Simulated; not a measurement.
# Ga2O3: C on a O site

What does C on a O site do to the electrons of Ga2O3? The defect is relaxed in a supercell and its densities are compared with the perfect crystal's.

Program: an electronic-structure code. Level of theory: DFT PBE, scalar-relativistic, plane waves, PAW. These are calculated values, not measurements.

## Step 1: The system as given

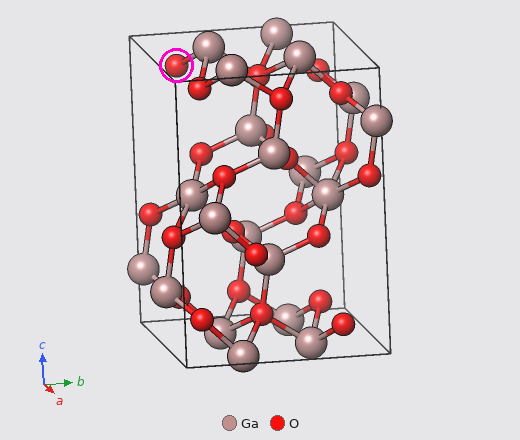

The starting structure, seen slightly off an axis (gallium pink, oxygen red). Atoms on the faces are drawn again on the opposite ones. Atom 17 is ringed.

As a file:

```cif
data_structure
_symmetry_space_group_name_H-M 'C2/m'
_symmetry_Int_Tables_number 12
_cell_length_a 12.2140
_cell_length_b 3.0371
_cell_length_c 5.7981
_cell_angle_alpha 90.000
_cell_angle_beta 103.830
_cell_angle_gamma 90.000
_cell_volume 208.85
loop_
_atom_site_label
_atom_site_type_symbol
_atom_site_symmetry_multiplicity
_atom_site_Wyckoff_symbol
_atom_site_fract_x
_atom_site_fract_y
_atom_site_fract_z
_atom_site_occupancy
Ga1 Ga 4 i 0.59050 0.50000 0.79460 1
Ga2 Ga 4 i 0.65866 0.00000 0.31402 1
O1 O 4 i 0.66450 0.50000 0.10980 1
O2 O 4 i 0.67330 0.50000 0.56320 1
O3 O 4 i 0.99590 0.50000 0.25660 1
```

The runs take a perfect supercell of 40 atoms; the defect goes to fractional position (0.027, 0.219, 0.890).

## Step 2: The perfect supercell

Input file input.yaml:

```yaml
crystal:
  lattice:
    - [0.0, -6.0742, -1.0e-06]
    - [4.721011, 1.51855, 5.630009]
    - [-7.492989, 1.51855, 5.630009]
  atoms:
    - { symbol: Ga, position: [0.19865, 0.4878, 0.3068] }
    - { symbol: Ga, position: [0.44865, 0.9878, 0.8068] }
    - { symbol: Ga, position: [0.69865, 0.4878, 0.3068] }
    - { symbol: Ga, position: [0.94865, 0.9878, 0.8068] }
    - { symbol: Ga, position: [0.05135, 0.0122, 0.1932] }
    - { symbol: Ga, position: [0.30135, 0.5122, 0.6932] }
    - { symbol: Ga, position: [0.55135, 0.0122, 0.1932] }
    - { symbol: Ga, position: [0.80135, 0.5122, 0.6932] }
    - { symbol: Ga, position: [0.078505, 0.81567, 0.49835] }
    - { symbol: Ga, position: [0.328505, 0.31567, 0.99835] }
    - { symbol: Ga, position: [0.578505, 0.81567, 0.49835] }
    - { symbol: Ga, position: [0.828505, 0.31567, 0.99835] }
    - { symbol: Ga, position: [0.171495, 0.68433, 0.00165] }
    - { symbol: Ga, position: [0.421495, 0.18433, 0.50165] }
    - { symbol: Ga, position: [0.671495, 0.68433, 0.00165] }
    - { symbol: Ga, position: [0.921495, 0.18433, 0.50165] }
    - { symbol: O, position: [0.02745, 0.2194, 0.8904] }
    - { symbol: O, position: [0.52745, 0.2194, 0.8904] }
    - { symbol: O, position: [0.27745, 0.7194, 0.3904] }
    - { symbol: O, position: [0.77745, 0.7194, 0.3904] }
    - { symbol: O, position: [0.22255, 0.2806, 0.6096] }
    - { symbol: O, position: [0.72255, 0.2806, 0.6096] }
    - { symbol: O, position: [0.47255, 0.7806, 0.1096] }
    - { symbol: O, position: [0.97255, 0.7806, 0.1096] }
    - { symbol: O, position: [0.1408, 0.4549, 0.1083] }
    - { symbol: O, position: [0.3908, 0.9549, 0.6083] }
    - { symbol: O, position: [0.6408, 0.4549, 0.1083] }
    - { symbol: O, position: [0.8908, 0.9549, 0.6083] }
    - { symbol: O, position: [0.1092, 0.0451, 0.3917] }
    - { symbol: O, position: [0.3592, 0.5451, 0.8917] }
    - { symbol: O, position: [0.6092, 0.0451, 0.3917] }
    - { symbol: O, position: [0.8592, 0.5451, 0.8917] }
    - { symbol: O, position: [0.06415, 0.6242, 0.6324] }
    - { symbol: O, position: [0.56415, 0.6242, 0.6324] }
    - { symbol: O, position: [0.31415, 0.1242, 0.1324] }
    - { symbol: O, position: [0.81415, 0.1242, 0.1324] }
    - { symbol: O, position: [0.18585, 0.8758, 0.8676] }
    - { symbol: O, position: [0.68585, 0.8758, 0.8676] }
    - { symbol: O, position: [0.43585, 0.3758, 0.3676] }
    - { symbol: O, position: [0.93585, 0.3758, 0.3676] }
basis:
  ecutwfc: 420
  fft_grid_basis: typed
kpoints:
  mp_grid: { grid: [2, 2, 1] }
hamiltonian:
  xc: pbe
  pseudopotentials: { kind: paw }
scf:
  occupations: { method: gaussian, width: 0.05 }
output:
  forces: true
  stress: false
  eigenvalues: true
  bader: false
  write_density: true
  volumetric_format: npy
```

On the command line:

```
$ dft run input.yaml --threads 4 --pin off --max-ram 10240MiB --backend cpu --events-out ev --progress --plain --runs-dir out
```

Log, shortened:

```text
Warning: RAYON_NUM_THREADS=4 ignored (pool sized by the plan → 4); use --threads N
[...]
Pseudopotentials: kind: paw
Pseudopotential: Ga, paw, valence charge 13, recommended cutoff 420 eV (normal), Ga.paw
Pseudopotential: O, paw, valence charge 6, recommended cutoff 420 eV (normal), O.paw
Functional definition: PBE
[...]
Crystal: 40 atoms, lattice volume = 417.692 Å³
Basis set: ecut = 420 eV, 8183 PW (Γ), exchange–correlation on 90×108×128 points (8 copies of the dense FFT grid, shifted against one another)
Bands: 216, of which v1, the nominal top of the filled ones, is band 176 counted from 1 (175 counted from 0)
Symmetry: 8 space group operations
Space group: C2/m (ITA 12), of the structure as read, at distance tolerance 7.5e-5 Å
[...]
SCF iter   7: F=-74159.723568 eV  HF=-74159.723568 eV  |F-HF|=4.07e-9  |Δ(HF+E_count)|=   1.86e-7  Δρ=2.98e-6  dr2=3.37e-8  ethr=2.84e-11  ⟨swp⟩=8.8  Hψ=3325  notcnv=0
[...]
SCF converged after 7 iterations
Free energy (F): -74159.723568 eV
[...]
E sigma→0 (E₀):  -74159.723568 eV
Fermi energy:    9.442352 eV
[...]
--- Forces (eV/Å), atoms counted from 1 ---
  atom   1  Ga     0.10252926     0.00080564     0.06159612
  atom   2  Ga     0.10252926     0.00080564     0.06159612
  atom   3  Ga     0.10252926     0.00080564     0.06159612
  atom   4  Ga     0.10252926     0.00080564     0.06159612
  atom   5  Ga    -0.10252926    -0.00080564    -0.06159612
  atom   6  Ga    -0.10252926    -0.00080564    -0.06159612
  atom   7  Ga    -0.10252926    -0.00080564    -0.06159612
  atom   8  Ga    -0.10252926    -0.00080564    -0.06159612
[...]
--- Band table (eV) ---
[...]
```

Wall time 1.9 s (4 threads of AMD EPYC 9R45 (Zen 5), shared host); peak memory 1.8 GiB.

[end of part 1 of 4]
